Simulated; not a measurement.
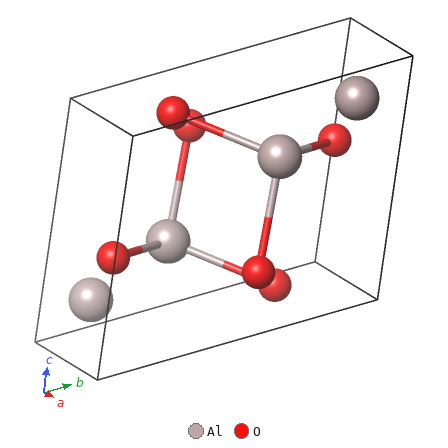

System: Si on Al in Al₂O₃. The picture shows the cell.

The given structure:
```xyz
10
Lattice="2.3869 1.3781 4.3383 -2.3869 1.3781 4.3383 0.0000 -2.7562 4.3383" Properties=species:S:1:pos:R:3 pbc="T T T"
Al    0.0000    0.0000    1.9249
Al    0.0000    0.0000    4.5825
Al    0.0000    0.0000    8.4324
Al    0.0000    0.0000   11.0900
O     0.9266    1.3781    7.5920
O    -0.7302    1.4915    5.4229
O     0.7302   -1.4915    7.5920
O    -1.6567    0.1134    7.5920
O     1.6567   -0.1134    5.4229
O    -0.9266   -1.3781    5.4229
```

Calculation: plane-wave DFT with PAW datasets, no spin-orbit coupling: charge states of a defect in a supercell, each relaxed, energies with the Fermi level at the host's valence band top, point-charge and alignment terms added, levels over that top; states with a carrier in a band of the host get no energy and no level, and a charge is named only where none of them lies lower; host gap over the whole zone. Level: PBEsol.

host atoms in supercell 40; wave cutoff 420 eV; k mesh 2×2×2; k shift (0.5, 0.5, 0.5) (mesh steps); xc grid 2; gaussian smearing 0.02 eV; start displacement 0 Å; electrons started on no chosen atoms; host gap 6.03 eV.

Describe the result: the formation energy of each charge state against the Fermi level.

Of the charges run, +1 is the lowest at every Fermi level in the gap, so no transition level between them lies inside it. Of the charges run, the lowest is +1 at the valence band top, +1 at mid-gap and +1 at the conduction band bottom, 6.03 eV higher. With the Fermi level at mid-gap the formation energy is 1.8 eV against the elements' standard states.

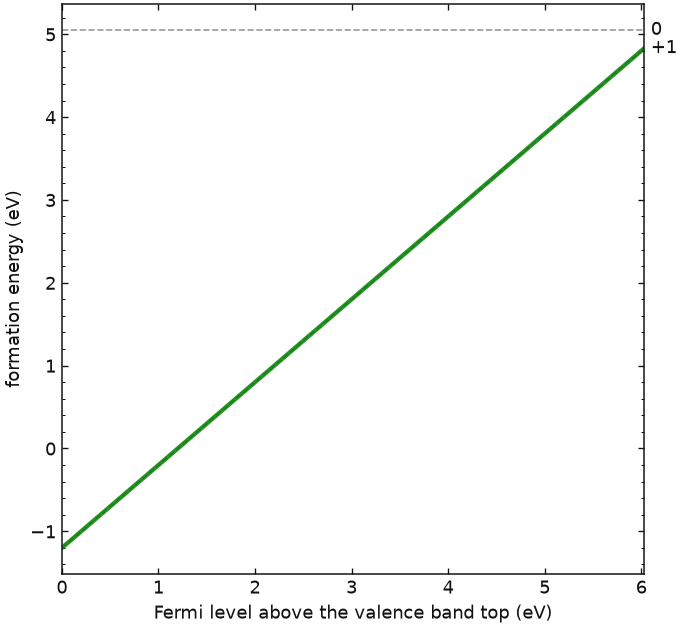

The thick line follows the lowest charge state; the axis spans the host's computed gap.

Note: no random start, atoms held to the supercell's symmetry; potential alignment in doubt; small supercell.

Wall time of the runs with 40 atoms in the input: PBEsol single point, 3 s; PBEsol relaxation (2 runs), 31 s to 1.8 min each. They ran on 8 threads of Arm Neoverse N1. Launch command: `dft run input.yaml --threads 8 --pin off --max-ram 16384MiB --backend cpu --events-out ev --progress --plain --runs-dir out`. The times give a sense of scale, and aren't a controlled comparison. The machines were shared, so the times are rough. The program was a development build.
